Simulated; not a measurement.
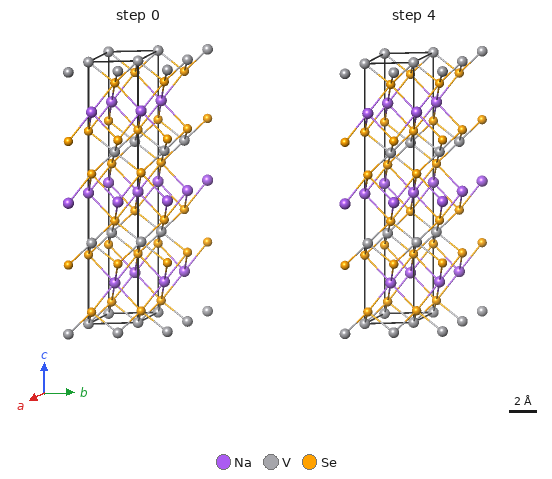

The structure of solid NaVSe2 (set up in R-3m) before (left) and after (right) a relaxation, at one scale.

Style: ball-and-stick. Shown: the conventional cell (3 times the calculation's cell), repeated 2 × 2 × 1 with one cell outlined, slightly off an axis. Lengths and directions refer to the drawn axes.

Computed with DFT PBE+D3(BJ), scalar-relativistic, plane waves, PAW. (plane-wave cutoff 420 eV; k-point mesh 12 × 12 × 12; occupations gaussian; smearing width 0.1 eV; collinear spin; cell and atoms relaxed; force threshold 0.02 eV/Å; at most 70 steps)

Question: Summarise the run.

Answer: The largest moves relative to the cell, 0.009 Å, are those of Se atoms. Na and V stay in place. The volume changes by −3.6 %, with a = b 3.763 → 3.708 Å (−1.5 %), c 20.312 → 20.172 Å (−0.7 %). Some distances before and after: Na–Se 2.936 → 2.897 Å, Se–V 2.590 → 2.563 Å. The space group stays R-3m (No. 166). The energy falls by 5.2 meV per atom in 3 accepted moves (4 points after the start). The largest force component goes from 0.11 to under 0.0001 eV/Å. The pressure goes from −2.18 to −0.01 GPa. At 1 point the geometry stayed and the basis and grid were re-selected for the new cell (energy shift of 0.1 meV per atom at most each time). The run took 3.2 min on 2 threads of Arm Neoverse V1, on a shared host, peak memory 0.95 GiB.
